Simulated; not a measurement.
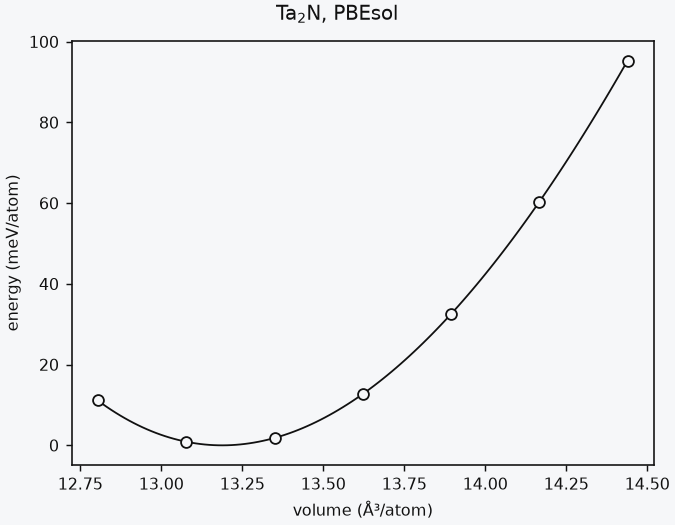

The plot gives the computed energy against volume for Ta₂N, space group P-3m1 (No. 164).

Structure:
```xyz
3
Lattice="3.1129 0.0000 0.0000 -1.5564 2.6958 0.0000 0.0000 0.0000 4.8698" Properties=species:S:1:pos:R:3 pbc="T T T"
Ta    0.0000    1.7972    1.2404
Ta    1.5564    0.8986    3.6294
N     0.0000    0.0000    0.0000
```

Method: plane-wave DFT, no spin polarisation; energies at scaled volumes of the given cell, shape and fractions fixed, counted from the fit's minimum, third-order Birch-Murnaghan fit. Level: PBEsol.

| setting | value |
| --- | --- |
| k mesh | 10×10×6 |
| occupations | Fermi–Dirac |
| smearing width | 0.05 eV |
| potentials | built-in PAW |
| wave cutoff | 420 eV |
| density cutoff | 1680 eV |

From this curve and the settings, what does the calculation give for the pressure at the same points?

The pressure falls from 9.51 GPa at volume 12.80 Å³/atom to −22.51 GPa at 14.44 Å³/atom, and changes sign near 13.19 Å³/atom.

```tsv
volume (Å³/atom)	pressure (GPa)
12.80	9.51
13.08	2.61
13.35	-3.58
13.62	-9.12
13.89	-14.08
14.17	-18.53
14.44	-22.51
```

Note: the atomic fractions, and in a volume scan the shape, are frozen while scaling, which makes layered, chain and framework solids too stiff.

Run time: a run of the PBEsol equation of state behind this (3 atoms in its input) took 15 s of wall time on one thread of Intel Xeon at 2.3 GHz. The host was shared with other jobs. The program was a development build.
